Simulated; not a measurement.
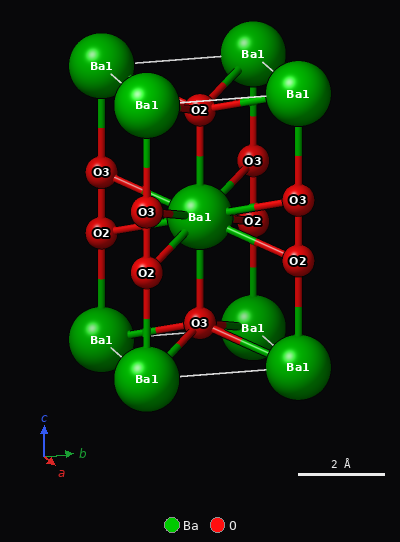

**Figure 1.** The input geometry (ball-and-stick view of the cell 2 times as large as that of the calculation, set on its symmetry axes, seen slightly off an axis; atoms are numbered from 1 in the order of the input). Near neighbours in the crystal (not all of them lie inside the picture): Ba has 10 O at 2.57 to 2.71 Å; O has 5 Ba at 2.57 to 2.71 Å and 1 O at 1.46 Å.

Run report: BaO$_{2}$, geometry relaxation (part 1 of 2)

- system: BaO$_{2}$ (I4/mmm, 3 atoms in the cell)
- method: DFT PBE, scalar-relativistic, plane waves, PAW, no spin polarisation

The structure derives from an entry of the Crystallography Open Database. Figures and captions count atoms from 1; the log counts them from 0 in places.

### The input
```yaml
crystal:
  lattice:
    - [-1.8421116183, 1.8421116183, 3.3003251315]
    - [1.8421116183, -1.8421116183, 3.3003251315]
    - [1.8421116183, 1.8421116183, -3.3003251315]
  atoms:
    - { symbol: Ba, position: [0.0, 0.0, 0.0] }
    - { symbol: O, position: [0.3892493906, 0.3892493906, 0.0] }
    - { symbol: O, position: [0.6107506094, 0.6107506094, 0.0] }
basis:
  ecutwfc: 420
kpoints:
  mp_grid: { grid: [10, 10, 10] }
hamiltonian:
  xc: pbe
scf:
  occupations: { method: gaussian, width: 0.02 }
output:
  forces: true
  stress: true
  eigenvalues: true
relax:
  adjacent_minimum: "off"
  f_tol: 0.01
  max_steps: 30
  cell: { stress_tol: 0.1, fix: [volume] }
```

Run as:
```bash
dft run input.yaml --threads 1 --pin off --max-ram 2560MiB --backend cpu --events-out ev --progress --plain --runs-dir out
```

### Log
```
Engine: dft, x86_64-unknown-linux-gnu
Pseudopotentials: kind: paw
Pseudopotential: Ba, paw, valence charge 10, recommended cutoff 420 eV (normal), Ba.paw
Pseudopotential: O, paw, valence charge 6, recommended cutoff 420 eV (normal), O.paw
Functional definition: PBE
  parameter kappa = 0.804
  parameter beta = 0.06672455060314922
  exchange = pbe_x(kappa = kappa, mu = beta*pi^2/3)
  correlation = pbe_c(beta = beta)
Crystal: 3 atoms, lattice volume = 44.797 Å³
Basis set: ecut = 420 eV, 863 PW (Γ), exchange–correlation on 60×60×60 points (8 copies of the dense FFT grid, shifted against one another)
Bands: 15, of which v1, the nominal top of the filled ones, is band 11 counted from 1 (10 counted from 0)
Symmetry: 16 space group operations
Space group: I4/mmm (ITA 139), of the structure as read, at distance tolerance 3.6e-5 Å
k-points: 102 of 1000
Non-local potential: Ba, projectors of the file, l = 0: 3, l = 1: 2, l = 2: 2, l = 3: 2
Non-local potential: O, projectors of the file, l = 0: 2, l = 1: 2, l = 2: 1
PAW form: soft (Blöchl's): semilocal exchange-correlation on the pseudo side does not see the compensation charge
PAW one-centre angular grid: Ba, 194 points (default); XC on 64 Gauss nodes
PAW one-centre angular grid: O, 110 points (default); XC on 64 Gauss nodes
Initial density: superposition of atomic densities (neutral atoms: chi_scale 0, normalization atom), corrected by the library's trained network
Initial wavefunctions: pseudopotential atomic-orbital guess
Functional: x = pbe(κ = 0.804, μ = 0.2195149727645171), c = pbe(β = 0.06672455060314922)
SCF iter   1: F=—  HF=-7084.920815 eV  |F-HF|=—  |Δ(HF+E_count)|=         —  Δρ=3.53e-3  dr2=3.29e-3  ethr=1.77e-3  ⟨swp⟩=8.5  Hψ=11418  notcnv=0
preconditioner: auto → none  [insulator: Δε(μ)=2.188 eV  Ē_g=15.978 eV  σ=0.020 eV  W_gap=1.00  n_scr=14 (ndim 8)  ℏωp=26.0 eV  f_vac=0.004  D(μ)=0.00/eV (n_scr^D=0)  ε∞_Penn≈3.7]
SCF iter   2: F=—  HF=-7084.921643 eV  |F-HF|=—  |Δ(HF+E_count)|=   8.28e-4  Δρ=1.63e-3  dr2=6.23e-4  ethr=1.49e-5  ⟨swp⟩=2.1  Hψ=3255  notcnv=0
SCF iter   3: F=—  HF=-7084.922286 eV  |F-HF|=—  |Δ(HF+E_count)|=   6.43e-4  Δρ=5.18e-4  dr2=7.25e-5  ethr=2.83e-6  ⟨swp⟩=2.0  Hψ=2862  notcnv=0
SCF iter   4: F=—  HF=-7084.922267 eV  |F-HF|=—  |Δ(HF+E_count)|=   1.97e-5  Δρ=1.40e-4  dr2=5.29e-6  ethr=3.30e-7  ⟨swp⟩=2.3  Hψ=2404  notcnv=0
SCF iter   5: F=—  HF=-7084.922271 eV  |F-HF|=—  |Δ(HF+E_count)|=   4.28e-6  Δρ=5.37e-5  dr2=8.61e-7  ethr=2.40e-8  ⟨swp⟩=2.4  Hψ=2245  notcnv=0
SCF iter   6: F=-7084.922272 eV  HF=-7084.922272 eV  |F-HF|=1.72e-9  |Δ(HF+E_count)|=   7.68e-7  Δρ=1.31e-5  dr2=6.58e-8  ethr=4.55e-10  ⟨swp⟩=3.9  Hψ=7911  notcnv=0
SCF 1 converged in 6 iterations: F = -7084.922272 eV  dr2 = 6.58e-8
  greatest PAW one-centre occupation: 0.955 electrons in one spin orbital (limit 2), on the Ba atom at site 0 (counted from 0), in its partial waves of l = 0
relax step   1: F+E_penalty+E_count = -7084.92227163 eV  Δ(F+E_penalty+E_count) = +0.000e0 eV  max|allowed force component| = 3.013e-1 eV/Å  Δτ_max = 0.0000 Å  P = +12.173 GPa  Ω = 44.797 Å³  fix = [volume]  reactions: volume +12.173 GPa  (6 SCF iters, dr2 threshold 1.00e-7 eV, accepted)
Initial density: handed on by an earlier stage of this run
Initial wavefunctions: those handed on with the density
iter 1 solved again at ethr=8.79e-7 eV; its pass at ethr=3.10e-3 eV (dr2=1.93e-4 eV) is discarded
SCF iter   1: F=—  HF=-7084.923568 eV  |F-HF|=—  |Δ(HF+E_count)|=         —  Δρ=1.49e-3  dr2=1.93e-4  ethr=8.79e-7  ⟨swp⟩=1.8  Hψ=10386  notcnv=0
preconditioner: auto → none  [insulator: Δε(μ)=2.235 eV  Ē_g=15.957 eV  σ=0.020 eV  W_gap=1.00  n_scr=14 (ndim 8)  ℏωp=26.0 eV  f_vac=0.000  D(μ)=0.00/eV (n_scr^D=0)  ε∞_Penn≈3.7]
SCF iter   2: F=—  HF=-7084.923538 eV  |F-HF|=—  |Δ(HF+E_count)|=   2.98e-5  Δρ=6.40e-4  dr2=2.33e-5  ethr=8.77e-7  ⟨swp⟩=2.0  Hψ=1950  notcnv=0
SCF iter   3: F=—  HF=-7084.923546 eV  |F-HF|=—  |Δ(HF+E_count)|=   7.81e-6  Δρ=1.71e-4  dr2=1.69e-6  ethr=1.06e-7  ⟨swp⟩=1.6  Hψ=1588  notcnv=0
iter 4 did not close the SCF: its close was put off for the readings that it lacked (scf_convergence_deferred on its scf_iter line)
SCF iter   4: F=-7084.923547 eV  HF=-7084.923547 eV  |F-HF|=7.60e-9  |Δ(HF+E_count)|=   9.00e-7  Δρ=1.42e-5  dr2=1.71e-8  ethr=7.69e-9  ⟨swp⟩=2.4  Hψ=2538  notcnv=0
iter 5 did not close the SCF: its close was put off for the readings that it lacked (scf_convergence_deferred on its scf_iter line)
SCF iter   5: F=-7084.923547 eV  HF=-7084.923547 eV  |F-HF|=1.22e-10  |Δ(HF+E_count)|=   9.33e-9  Δρ=2.00e-6  dr2=6.01e-10  ethr=7.78e-11  ⟨swp⟩=2.6  Hψ=2562  notcnv=0
SCF iter   6: F=-7084.923547 eV  HF=-7084.923547 eV  |F-HF|=3.64e-12  |Δ(HF+E_count)|=  2.46e-10  Δρ=3.20e-7  dr2=2.35e-11  ethr=2.73e-12  ⟨swp⟩=1.4  Hψ=4533  notcnv=0
SCF 2 converged in 6 iterations: F = -7084.923547 eV  dr2 = 2.35e-11
relax step   2: F+E_penalty+E_count = -7084.92354696 eV  Δ(F+E_penalty+E_count) = -1.275e-3 eV  max|allowed force component| = 1.488e-1 eV/Å  Δτ_max = 0.0033 Å  P = +11.977 GPa  Ω = 44.797 Å³  energy of the carried Pulay correction = +2.607e-15 eV  fix = [volume]  reactions: volume +11.977 GPa  (6 SCF iters, dr2 threshold 3.00e-7 eV, accepted)
iter 1 solved again at ethr=1.24e-6 eV; its pass at ethr=3.10e-3 eV (dr2=2.73e-4 eV) is discarded
SCF iter   1: F=—  HF=-7084.924125 eV  |F-HF|=—  |Δ(HF+E_count)|=         —  Δρ=1.15e-3  dr2=2.74e-4  ethr=1.24e-6  ⟨swp⟩=2.3  Hψ=11035  notcnv=0
preconditioner: auto → none  [insulator: Δε(μ)=2.263 eV  Ē_g=15.931 eV  σ=0.020 eV  W_gap=1.00  n_scr=14 (ndim 8)  ℏωp=26.0 eV  f_vac=0.000  D(μ)=0.00/eV (n_scr^D=0)  ε∞_Penn≈3.7]
SCF iter   2: F=—  HF=-7084.924024 eV  |F-HF|=—  |Δ(HF+E_count)|=   1.01e-4  Δρ=4.49e-4  dr2=1.52e-5  ethr=1.24e-6  ⟨swp⟩=2.0  Hψ=2144  notcnv=0
SCF iter   3: F=—  HF=-7084.924025 eV  |F-HF|=—  |Δ(HF+E_count)|=   1.27e-6  Δρ=1.57e-4  dr2=1.35e-6  ethr=6.92e-8  ⟨swp⟩=2.0  Hψ=2550  notcnv=0
iter 4 did not close the SCF: its close was put off for the readings that it lacked (scf_convergence_deferred on its scf_iter line)
SCF iter   4: F=-7084.924026 eV  HF=-7084.924026 eV  |F-HF|=1.58e-8  |Δ(HF+E_count)|=   6.63e-7  Δρ=1.31e-5  dr2=2.95e-8  ethr=6.12e-9  ⟨swp⟩=2.0  Hψ=2564  notcnv=0
iter 5 did not close the SCF: its close was put off for the readings that it lacked (scf_convergence_deferred on its scf_iter line)
SCF iter   5: F=-7084.924026 eV  HF=-7084.924026 eV  |F-HF|=2.86e-10  |Δ(HF+E_count)|=   1.05e-9  Δρ=2.69e-6  dr2=8.90e-10  ethr=1.34e-10  ⟨swp⟩=2.0  Hψ=2172  notcnv=0
SCF iter   6: F=-7084.924026 eV  HF=-7084.924026 eV  |F-HF|=7.28e-12  |Δ(HF+E_count)|=  4.45e-10  Δρ=4.93e-7  dr2=2.80e-11  ethr=4.04e-12  ⟨swp⟩=1.1  Hψ=4623  notcnv=0
SCF 3 converged in 6 iterations: F = -7084.924026 eV  dr2 = 2.80e-11
relax step   3: F+E_penalty+E_count = -7084.92402556 eV  Δ(F+E_penalty+E_count) = -4.786e-4 eV  max|allowed force component| = 1.610e-3 eV/Å  Δτ_max = 0.0022 Å  P = +11.800 GPa  Ω = 44.797 Å³  energy of the carried Pulay correction = +3.783e-15 eV  fix = [volume]  reactions: volume +11.800 GPa  (6 SCF iters, dr2 threshold 3.00e-7 eV, accepted)
Initial wavefunctions: pseudopotential atomic-orbital guess (no wavefunctions were taken with the density)
iter 1 solved again at ethr=8.51e-7 eV; its pass at ethr=3.10e-3 eV (dr2=1.87e-4 eV) is discarded
SCF iter   1: F=—  HF=-7084.923964 eV  |F-HF|=—  |Δ(HF+E_count)|=         —  Δρ=7.46e-6  dr2=3.51e-9  ethr=8.51e-7  ⟨swp⟩=2.1  Hψ=14844  notcnv=0
eigensolver tolerance schedule: the retry pair's looser diagonalisation over-reported the residual by 53309.24 of it (diagonalisation noise at an unbounded share of the residual, at the tolerance the schedule requests for it); recorded, not acted on — ethr = c·dr2/N_el stays at c = 1.0e-1
preconditioner: auto → none  [insulator: Δε(μ)=2.275 eV  Ē_g=15.933 eV  σ=0.020 eV  W_gap=1.00  n_scr=14 (ndim 8)  ℏωp=26.0 eV  f_vac=0.000  D(μ)=0.00/eV (n_scr^D=0)  ε∞_Penn≈3.7]
SCF iter   2: F=—  HF=-7084.923945 eV  |F-HF|=—  |Δ(HF+E_count)|=   1.91e-5  Δρ=3.90e-6  dr2=1.71e-9  ethr=1.60e-11  ⟨swp⟩=3.1  Hψ=3761  notcnv=0
SCF iter   3: F=—  HF=-7084.923945 eV  |F-HF|=—  |Δ(HF+E_count)|=   1.54e-9  Δρ=1.56e-6  dr2=1.48e-10  ethr=7.78e-12  ⟨swp⟩=2.0  Hψ=2439  notcnv=0
iter 4 did not close the SCF: its close was put off for the readings that it lacked (scf_convergence_deferred on its scf_iter line)
SCF iter   4: F=-7084.923945 eV  HF=-7084.923945 eV  |F-HF|=4.46e-11  |Δ(HF+E_count)|=  4.54e-10  Δρ=5.19e-7  dr2=2.38e-11  ethr=1.00e-12  ⟨swp⟩=2.0  Hψ=2652  notcnv=0
iter 5 did not close the SCF: its close was put off for the readings that it lacked (scf_convergence_deferred on its scf_iter line)
SCF iter   5: F=-7084.923945 eV  HF=-7084.923945 eV  |F-HF|=9.09e-13  |Δ(HF+E_count)|=  4.64e-11  Δρ=1.90e-7  dr2=9.00e-12  ethr=1.00e-12  ⟨swp⟩=1.0  Hψ=1530  notcnv=0
iter 6 did not close the SCF: its close was put off for the readings that it lacked (scf_convergence_deferred on its scf_iter line)
SCF iter   6: F=-7084.923945 eV  HF=-7084.923945 eV  |F-HF|=0.00e0  |Δ(HF+E_count)|=  3.64e-12  Δρ=8.32e-8  dr2=1.90e-12  ethr=1.00e-12  ⟨swp⟩=1.0  Hψ=1530  notcnv=0
iter 7 did not close the SCF: its close was put off for the readings that it lacked (scf_convergence_deferred on its scf_iter line)
SCF iter   7: F=-7084.923945 eV  HF=-7084.923945 eV  |F-HF|=9.09e-13  |Δ(HF+E_count)|=  9.09e-13  Δρ=1.24e-8  dr2=4.84e-14  ethr=1.00e-12  ⟨swp⟩=1.0  Hψ=1530  notcnv=0
SCF iter   8: F=-7084.923945 eV  HF=-7084.923945 eV  |F-HF|=5.46e-12  |Δ(HF+E_count)|=  9.09e-13  Δρ=2.62e-9  dr2=1.78e-15  ethr=1.00e-12  ⟨swp⟩=1.4  Hψ=3511  notcnv=0
SCF 4 converged in 8 iterations: F = -7084.923945 eV  dr2 = 1.78e-15
relax step   4: F+E_penalty+E_count = -7084.92394462 eV  Δ(F+E_penalty+E_count) = +8.094e-5 eV  max|allowed force component| = 1.700e-3 eV/Å  Δτ_max = 0.0000 Å  P = +11.799 GPa  Ω = 44.797 Å³  fix = [volume]  reactions: volume +11.799 GPa  stress off target by 2.27e-1 GPa on what of the cell is left free  SCF on the basis re-selected at this cell (its energy is not comparable with the rows above)  (8 SCF iters)
basis re-selected at this cell: Δ(F+E_penalty+E_count) = +8.094e-5 eV, ΔP = -0.001 GPa vs the last step (what re-selecting the basis moved, of the pressure what is left beyond the Pulay correction that the steps carried, after the strain that the cell walked since its last selection, with what the two solves' SCF thresholds leave and, on support functions, any second-order correction that the steps lacked; it is no measure of the basis error at this ecutwfc). This SCF's stress stands 2.27e-1 GPa from its target on what of the cell is left free (relax.cell.stress_tol is 1.00e-1 GPa) and its largest allowed force component is 1.70e-3 eV/Å (relax.f_tol is 1.00e-2 eV/Å): not within both, so this SCF does not close the relaxation
iter 1 solved again at ethr=2.20e-7 eV; its pass at ethr=3.10e-3 eV (dr2=4.84e-5 eV) is discarded
SCF iter   1: F=—  HF=-7084.923946 eV  |F-HF|=—  |Δ(HF+E_count)|=         —  Δρ=5.10e-4  dr2=5.36e-5  ethr=2.20e-7  ⟨swp⟩=2.7  Hψ=11402  notcnv=0
preconditioner: auto → none  [insulator: Δε(μ)=2.271 eV  Ē_g=15.933 eV  σ=0.020 eV  W_gap=1.00  n_scr=14 (ndim 8)  ℏωp=26.0 eV  f_vac=0.000  D(μ)=0.00/eV (n_scr^D=0)  ε∞_Penn≈3.7]
SCF iter   2: F=—  HF=-7084.923909 eV  |F-HF|=—  |Δ(HF+E_count)|=   3.71e-5  Δρ=1.71e-4  dr2=2.77e-6  ethr=2.20e-7  ⟨swp⟩=2.0  Hψ=2251  notcnv=0
SCF iter   3: F=—  HF=-7084.923910 eV  |F-HF|=—  |Δ(HF+E_count)|=   3.07e-7  Δρ=6.07e-5  dr2=2.83e-7  ethr=1.26e-8  ⟨swp⟩=2.7  Hψ=2557  notcnv=0
iter 4 did not close the SCF: its close was put off for the readings that it lacked (scf_convergence_deferred on its scf_iter line)
SCF iter   4: F=-7084.923910 eV  HF=-7084.923910 eV  |F-HF|=6.89e-9  |Δ(HF+E_count)|=   1.36e-7  Δρ=7.09e-6  dr2=1.14e-8  ethr=1.29e-9  ⟨swp⟩=2.0  Hψ=2576  notcnv=0
iter 5 did not close the SCF: its close was put off for the readings that it lacked (scf_convergence_deferred on its scf_iter line)
SCF iter   5: F=-7084.923910 eV  HF=-7084.923910 eV  |F-HF|=1.12e-10  |Δ(HF+E_count)|=   1.20e-9  Δρ=1.37e-6  dr2=2.41e-10  ethr=5.18e-11  ⟨swp⟩=2.0  Hψ=2082  notcnv=0
SCF iter   6: F=-7084.923910 eV  HF=-7084.923910 eV  |F-HF|=1.82e-12  |Δ(HF+E_count)|=  1.36e-10  Δρ=1.06e-7  dr2=2.89e-12  ethr=1.10e-12  ⟨swp⟩=1.3  Hψ=4578  notcnv=0
SCF 5 converged in 6 iterations: F = -7084.923910 eV  dr2 = 2.89e-12
```

Run time: the PBE fixed-volume relaxation behind this (3 atoms in its input) needed 15 s of wall time on one thread of Intel Xeon 6975P-C (Granite Rapids). The host was shared, so the time is rough. The program was a development build.
